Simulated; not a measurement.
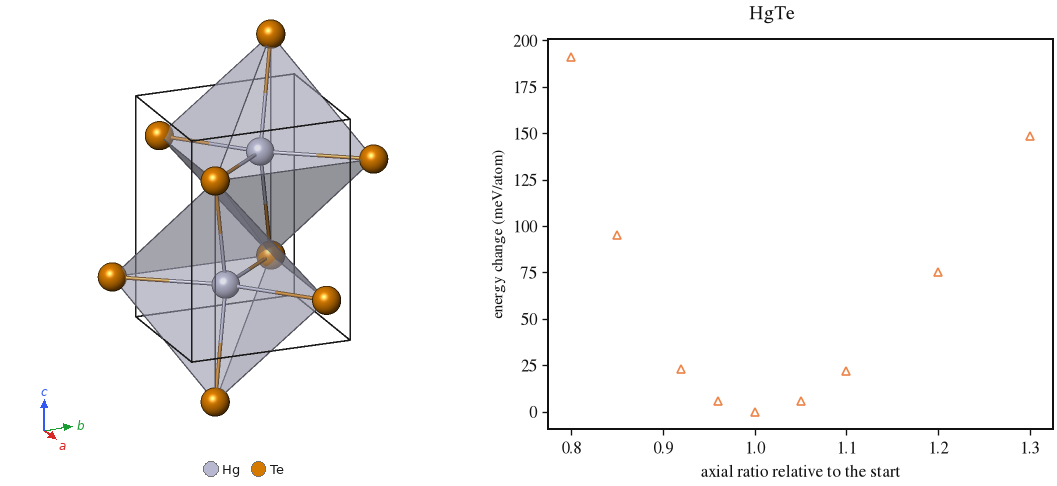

Computed with an electronic-structure code: deformation of a crystal at fixed volume, lengths along the axis scaled against those across it, fractional coordinates fixed, by plane-wave density functional theory with PAW datasets, free energies less that of the undisturbed cell; scalar-relativistic. Level: PBE, no spin polarisation.

- wave cutoff: 420 eV
- k mesh: 12×12×10
- occupations: Gaussian
- smearing width: 0.15 eV
- k shift: (0, 0, 0) (mesh steps)
- start: relaxed
- path: axial
- axis direction: (0, 0, 1) (Cartesian unit vector)

Structure:
```xyz
4
Lattice="2.9664 -3.4784 0.0000 2.9664 3.4784 0.0000 0.0000 0.0000 5.8782" Properties=species:S:1:pos:R:3 pbc="T T T"
Hg    2.9664    1.1691    4.4086
Hg    2.9664   -1.1691    1.4695
Te    2.9664   -1.8836    4.4086
Te    2.9664    1.8836    1.4695
```

Energy change against relative axial ratio for HgTe, space group Cmcm (No. 63). The cell is drawn beside the plot.

The energy change is 191 meV/atom at relative axial ratio 0.80 and 148 meV/atom at 1.30; the lowest computed point is at relative axial ratio 1.00 (0 meV/atom).

Keep in mind: the atomic fractions, and in a volume scan the shape, are frozen while scaling, which makes layered, chain and framework solids too stiff.

Run times: 9 of the runs behind this (PBE single point; inputs of 4 atoms) needed 19 to 32 s of wall time each (median 22 s), on one thread of AMD EPYC 9R45 (Zen 5). Launch command: `dft run input.yaml --threads 1 --pin off --max-ram 2560MiB --backend cpu --events-out ev --progress --plain --runs-dir out`. The hosts were shared, so the times are rough. The program was a development build.
